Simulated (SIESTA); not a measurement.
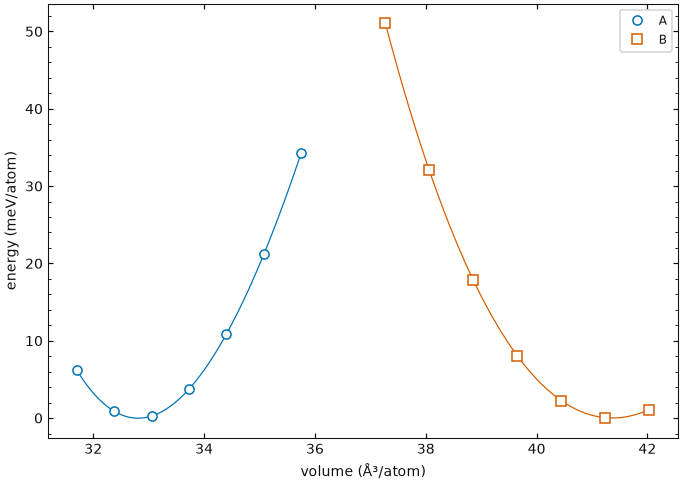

The figure compares two calculations of the energy against volume, each curve from its own zero. The first is for TePb, space group Fm-3m (No. 225).

The cell holds 2 atoms.

Calculation (SIESTA 5.4.2): DFT in numerical atomic orbitals with pseudopotentials, no spin polarisation; energies at scaled volumes of the given cell, shape and fractions fixed, counted from the fit's minimum, third-order Birch-Murnaghan fit. Level: LDA.

k mesh 7×7×7; occupations Fermi–Dirac; smearing width 0.05 eV; potentials PseudoDojo 0.4 standard, converted to PSML, two zetas on semicore shells; program settings basis DZP, mesh cutoff 500 Ry.

In the second, Pb is replaced by Ba on all its sites, which gives BaTe in the same structure.

Question: Which of A and B is the second calculation, and what did the change do?

Answer: B. The equilibrium volume rises from 32.81 to 41.37 Å³/atom (+26 %) and the bulk modulus falls from 49.7 to 33.6 GPa (−32 %).

For TePb, limits of the calculation: mulliken charges of long orbitals; spin-orbit coupling left out, heavy elements.

For BaTe, limits of the calculation: mulliken charges of long orbitals.

V0 and the bulk modulus come from third-order Birch–Murnaghan fits.

Timing: of two timed runs behind this (LDA equation of state; inputs of 2 atoms), the shorter took 2.1 min of wall time and the longer 4.1 min, on one thread of Arm Neoverse V2 or Intel Xeon Platinum 8488C (Sapphire Rapids). The hosts were shared, so the times are rough.
